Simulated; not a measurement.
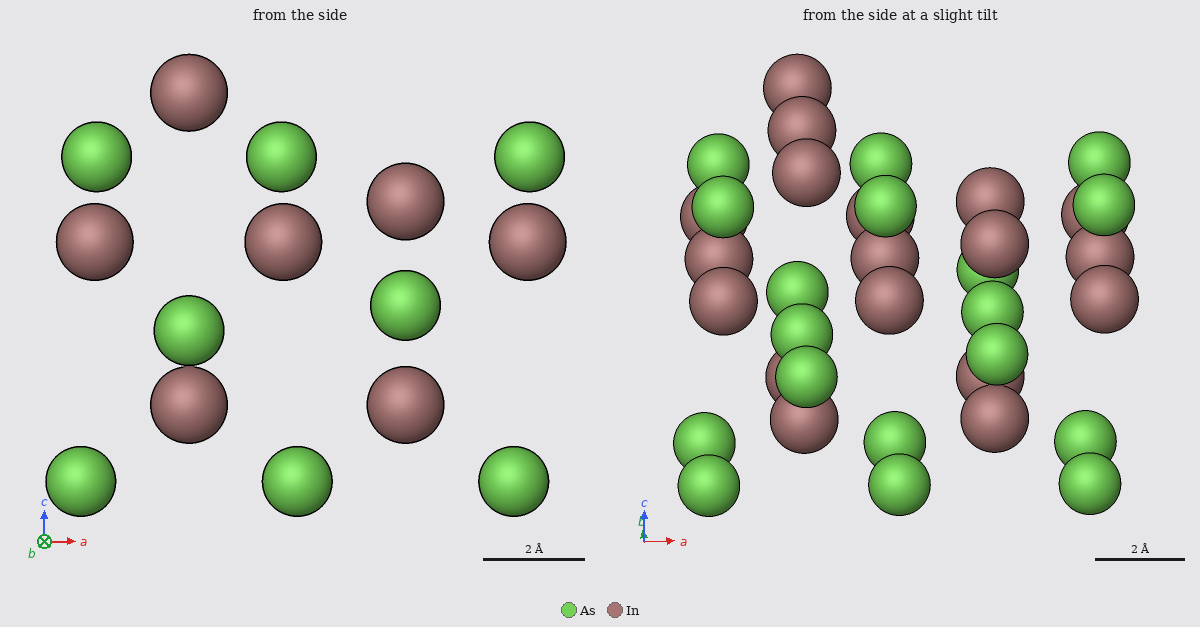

A spheres-only picture of a periodic slab, seen from the side and from the side at a slight tilt. The surface normal points up in side views; the vacuum is left out. 1×2 cells are drawn in the plane, with atoms at the edges repeated.

The cell holds 6 In, 6 As. The slab was cut from bulk InAs (F-43m).

Q: Give the termination of both faces.

A: The top face ends in In, the bottom face in As. The faces differ, so the slab can carry a dipole.

Q: Read the thickness off the scale bar.

A: About 8 Å from the lowest to the highest atom.

Q: Which (hkl) is this?

A: (1 0 0).

Run with an electronic-structure code, DFT PBEsol, scalar-relativistic, plane waves, PAW and these settings: plane-wave cutoff 420 eV, k-points on a 4×8×1 grid, Gaussian smearing of 0.1 eV, no spin polarisation.

Q: State the work functions.

A: 4.18 eV at the top and 5.71 eV at the bottom.

The cell started as a structure based on an entry of the Crystallography Open Database, from which, or from its relaxed cell, a slab was cut. The cell was then strained or its atoms displaced on purpose. The atoms were relaxed in a fixed cell with the program, DFT PBEsol, scalar-relativistic, plane waves, PAW, but for four held in place.

The PBEsol relaxation behind this (12 atoms in its input) needed 8.9 min (wall time) on 4 threads of Intel Xeon 6975P-C (Granite Rapids), with a peak memory of 2.6 GiB. The command was `dft run input.yaml --threads 4 --pin off --max-ram 10240MiB --backend cpu --events-out ev --progress --plain --runs-dir out`. The host was shared with other jobs. The program was a development build.
